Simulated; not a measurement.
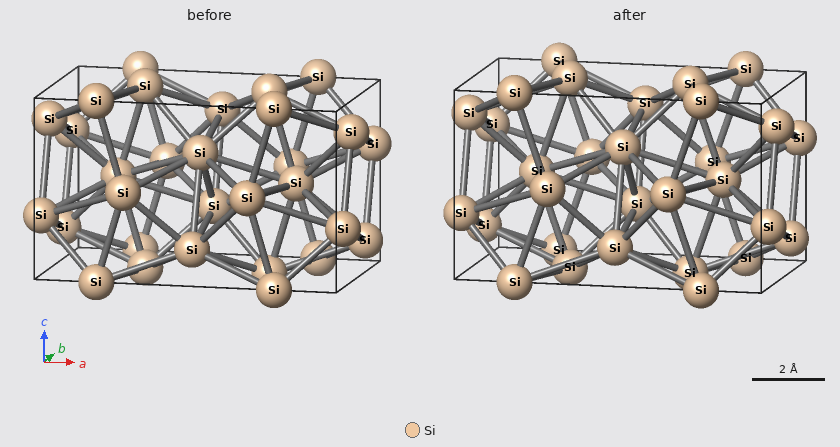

Left: a symmetric starting cell of Si. Right: the same structure after one change, at the same scale. A ball-and-stick model of the conventional cell (2 times the calculation's cell), seen slightly off an axis. Lengths and directions refer to the drawn axes.

Method: DFT r2SCAN, scalar-relativistic, plane waves, PAW. Settings: plane-wave cutoff 500 eV; k-point mesh 8 × 8 × 8; occupations gaussian; smearing width 0.1 eV; no spin polarisation.

Question: What distinguishes the right structure from the left one?

Answer: The cell is strained by +4.3 % along c, +1.7 % along a, +0.9 % along b (volume +7.1 %) and atoms are displaced by up to 0.08 Å (root mean square over those that move 0.06 Å) relative to the cell. No relaxation follows. The starting cell wasn't computed here and needn't be at equilibrium, so pressure and forces aren't due to the change alone.

Question: And its effect?

Answer: Some distances before and after: Si–Si 2.705 → 2.866 Å, Si–Si 2.844 → 2.984 Å, Si–Si 2.415 → 2.535 Å, Si–Si 2.768 → 2.860 Å. The space group stays Cmce (No. 64). The pressure is −6.5 GPa (not all of it need come from the change, since the unchanged cell can be under pressure at this level too). The principal stresses (compression positive) are −4.2 GPa along a, −6.1 GPa along b, −9.3 GPa along c. The largest forces, 0.53 eV/Å, act on 4 Si atoms of the calculation's cell. The forces point partly back along the displacements (cosine −0.45).

Timing: the r2SCAN single point behind this (8 atoms in its input) needed 79 s of wall time on one thread (processor not recorded). Command: `dft run input.yaml --threads 1 --pin off --max-ram 2560MiB --backend cpu --events-out ev --progress --plain --runs-dir out`. The program was a development build.
